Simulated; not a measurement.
Ba3W2O9

Input file:

```
crystal:
  lattice:
    - [5.065, 2.9242791134, 4.6533333333]
    - [-5.065, 2.9242791134, 4.6533333333]
    - [0.0, -5.8485582269, 4.6533333333]
  atoms:
    - { symbol: Ba, position: [0.9167, 0.5833, 0.25] }
    - { symbol: Ba, position: [0.25, 0.9167, 0.5833] }
    - { symbol: Ba, position: [0.5833, 0.25, 0.9167] }
    - { symbol: Ba, position: [0.0833, 0.4167, 0.75] }
    - { symbol: Ba, position: [0.75, 0.0833, 0.4167] }
    - { symbol: Ba, position: [0.4167, 0.75, 0.0833] }
    - { symbol: W, position: [0.646, 0.646, 0.646] }
    - { symbol: W, position: [0.854, 0.854, 0.854] }
    - { symbol: W, position: [0.354, 0.354, 0.354] }
    - { symbol: W, position: [0.146, 0.146, 0.146] }
    - { symbol: O, position: [0.9167, 0.25, 0.0834] }
    - { symbol: O, position: [0.0834, 0.9167, 0.25] }
    - { symbol: O, position: [0.25, 0.0834, 0.9167] }
    - { symbol: O, position: [0.4166, 0.25, 0.5833] }
    - { symbol: O, position: [0.25, 0.5833, 0.4166] }
    - { symbol: O, position: [0.5833, 0.4166, 0.25] }
    - { symbol: O, position: [0.0833, 0.75, 0.9166] }
    - { symbol: O, position: [0.9166, 0.0833, 0.75] }
    - { symbol: O, position: [0.75, 0.9166, 0.0833] }
    - { symbol: O, position: [0.5834, 0.75, 0.4167] }
    - { symbol: O, position: [0.75, 0.4167, 0.5834] }
    - { symbol: O, position: [0.4167, 0.5834, 0.75] }
    - { symbol: O, position: [0.4167, 0.0833, 0.25] }
    - { symbol: O, position: [0.25, 0.4167, 0.0833] }
    - { symbol: O, position: [0.0833, 0.25, 0.4167] }
    - { symbol: O, position: [0.5833, 0.9167, 0.75] }
    - { symbol: O, position: [0.75, 0.5833, 0.9167] }
    - { symbol: O, position: [0.9167, 0.75, 0.5833] }
kpoints:
  mp_grid: { grid: [3, 3, 3] }
scf:
  occupations: { method: fermi_dirac, width: 0.02 }
hamiltonian:
  xc: pbe
  pseudopotentials: { kind: paw }
output:
  forces: true
  stress: true
  populations: true
  efg:
    quadrupole_moments_barn: { Ba: 0.236, O: -0.02558 }
    contact_densities: true
  write_density: true
  write_potential: true
  elf: true
  volumetric_format: npy
relax:
  f_tol: 0.02
  max_steps: 60
```

Command:

```sh
dft run input.yaml --threads 1 --pin off --max-ram 3072MiB --backend cpu --events-out ev --progress --plain --runs-dir out
```

The fields are those of the relaxed geometry.

Space group R-3c; computed pressure about 3 GPa in this cell.

These are results of DFT, PBE, plane-wave PAW, default files, scalar-relativistic, not measurements.

Core electrons are frozen (PAW), and the valence fields are smoothed inside the atomic spheres.

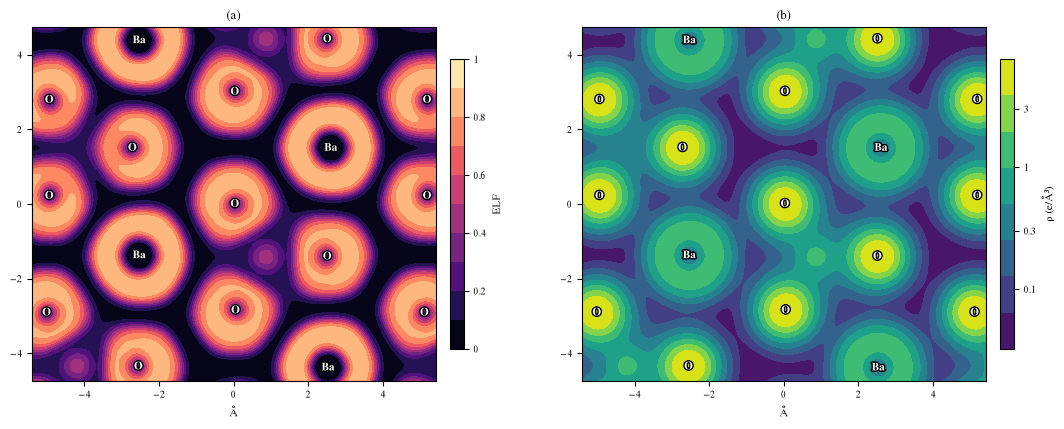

Figure 1. (a) ELF; (b) valence charge density (pseudo) on the (111) plane of the calculation cell.

Q: What do the fields say about this system?

A: The plane passes through Ba and O nuclei. Atoms just off the plane (W, 0.9 Å away) can leave unmarked features too. Ba–O (2.92 Å): ρ at the midpoint is about 0.16 e/Å³; the ELF is about 0.10 at the midpoint; an ionic contact with no shared pair. Ba–O (2.98 Å): ρ at the midpoint is about 0.14 e/Å³; the ELF is about 0.10 at the midpoint; a largely ionic contact. Between the atoms the lowest density in this plane is 0.03 e/Å³. The features right at Ba lie inside the PAW spheres, where the map follows smoothed inner orbitals and isn't to be read closely.

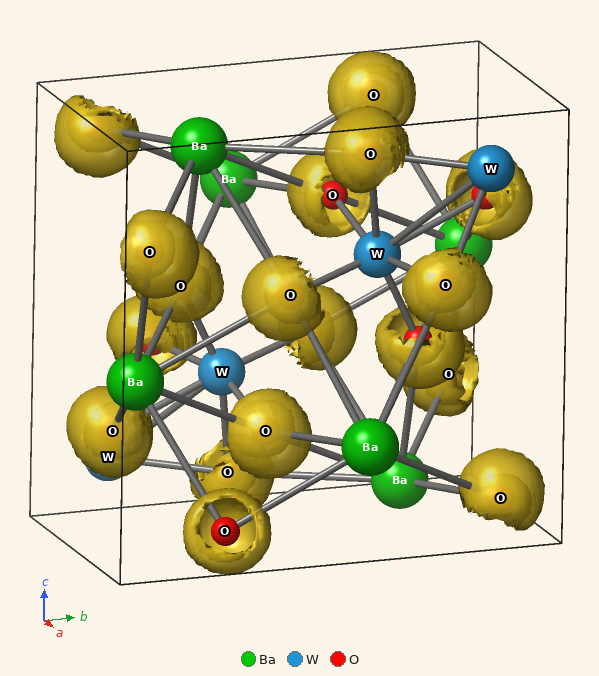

Figure 2. Isosurface of the ELF at 0.8 (yellow), seen slightly off an axis. Only the valence region is drawn (cores and ρ < 0.01 e/Å³ removed). Sticks mark near contacts.

Q: Where are the electrons localised?

A: The ELF exceeds this value in 18 regions wrapped around O (the valence shell of each), counted in one cell of 28 atoms. Any copies at cell faces, edges or corners count once. Profiles from the grid: W–O (1.82 Å): the ELF peaks at about 0.80 in the valence shell of O, 0.5 Å from its nucleus, and drops to about 0.30 between the two atoms. Ba–O (2.81 Å): the ELF is about 0.10 at the midpoint: a largely ionic contact.

Q: Metal or insulator at this level of theory?

A: It is gapped, with a Kohn–Sham gap of 3.5 eV on the k-point mesh, an upper bound to the gap of this method.

Run time: the run behind this (28 atoms in its input) took 3.9 min (wall time) on one thread of Arm Neoverse V1. The host was shared, and the program was a development build.
